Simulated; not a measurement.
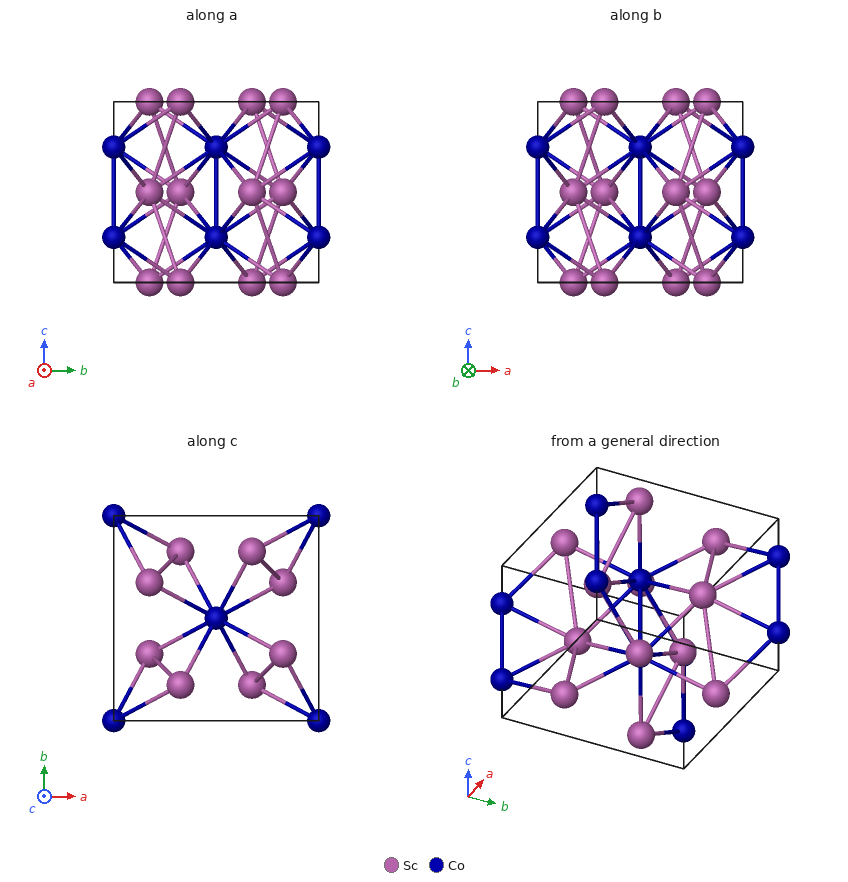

View along the a axis, along the b axis, along the c axis and from a general direction, drawn as a ball-and-stick model. Lines trace the edges of the conventional unit cell.

Pairs joined by sticks: Co–Co up to 3.07 Å, Co–Sc up to 3.07 Å, Sc–Sc up to 3.15 Å (cut-off distances).

**Which compound is drawn?**

Sc$_{2}$Co. The cell holds 8 Sc, 4 Co, counting shared atoms by their share.

**Which Bravais lattice does it have?**

Body-centred tetragonal.

**Determine the space group.**

I4/mcm (No. 140), with Sc on 8h and Co on 4a.

The structure was taken from a structure as deposited in the Crystallography Open Database. Earlier steps of the study, as a rule a relaxation of our own, may have changed the cell and positions, so they can lie some per cent off the listed ones. It went into a calculation with the program.

The PBE single point behind this (6 atoms in its input) took 18 s of wall time on one thread of Intel Xeon at 2.8 GHz (Skylake/Cascade Lake), with a peak memory of 0.58 GiB. The host was shared with other jobs. The program was a development build.
